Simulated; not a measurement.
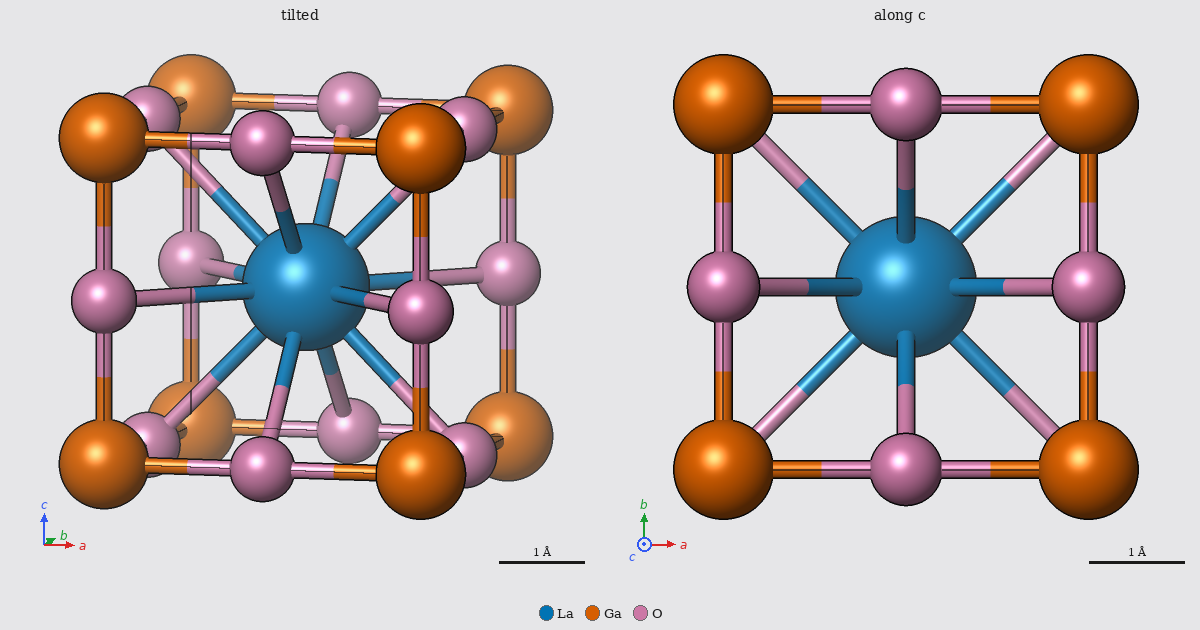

Crystal structure, ball-and-stick style, seen slightly off an axis and along the c axis. The edges of the conventional unit cell are marked.

LaGaO$_{3}$, cubic perovskite, space group Pm-3m (No. 221), a = 3.878 Å, b = 3.878 Å, c = 3.878 Å, α = 90.00°, β = 90.00°, γ = 90.00°. The structure comes from a structure listed in the Materials Project. Earlier steps of the study, as a rule a relaxation of our own, may have changed the cell and positions, so they can lie some per cent off the listed ones. It was run through an electronic-structure code as a DFT input.

This one geometry was computed with an electronic-structure code (DFT, plane waves, PAW) at six levels of theory: Hartree-Fock, PBE with spin-orbit coupling, PBE, HSE06, r2SCAN and dielectric-dependent PBE0 (fraction 1/eps_inf of PBE). It was relaxed beforehand with r2SCAN.

Which level gives the highest pressure at this volume, and what does that say about its equilibrium volume?

Answer. Highest: PBE with spin-orbit coupling (5.2 GPa) and PBE (5.2 GPa), which points to the largest equilibrium volume. Lowest, with the smallest volume: HSE06 (-1.1 GPa). Levels within 0.5 GPa of each other can't be told apart.

How does the band gap change with the level of theory?

Answer. PBE with spin-orbit coupling: a gap of 3.41 eV, indirect; PBE: a gap of 3.42 eV, indirect; r2SCAN: a gap of 3.89 eV, indirect; HSE06: a gap of 4.73 eV, indirect; dielectric-dependent PBE0 (fraction 1/eps_inf of PBE): a gap of 4.96 eV, indirect; Hartree-Fock: a gap of 12.87 eV, indirect.

Collect the results in a table.

Answer.
| level | cutoff (eV) | k-mesh of the run's cell | gap (eV) | pressure (GPa) |
| --- | --- | --- | --- | --- |
| Hartree-Fock | 420 | 4×4×4 | 12.87 | 2.3 |
| PBE with spin-orbit coupling | 420 | 6×6×6 | 3.41 | 5.2 |
| PBE | 420 | 6×6×6 | 3.42 | 5.2 |
| HSE06 | 420 | 4×4×4 | 4.73 | -1.1 |
| r2SCAN | 500 | 6×6×6 | 3.89 | 0.0 |
| dielectric-dependent PBE0 (fraction 1/eps_inf of PBE) | 420 | 4×4×4 | 4.96 | 0.4 |

Gaps are taken on the k-mesh, the band path or extra points of each run.

Run times: 6 timed runs behind this (inputs of 5 atoms) took 1.3 to 36 s of wall time each (median 16 s), on 4 threads of Arm Neoverse V1. Among them: PBE band structure, 1.3 s; r2SCAN single point, 2.1 s; HSE06 single point, 27 s. Launch command: `dft run input.yaml --threads 4 --pin off --max-ram 5529MiB --backend cpu --events-out ev --progress --plain --runs-dir out`. This isn't a like-for-like benchmark. The hosts were shared with other jobs. The program was a development build.
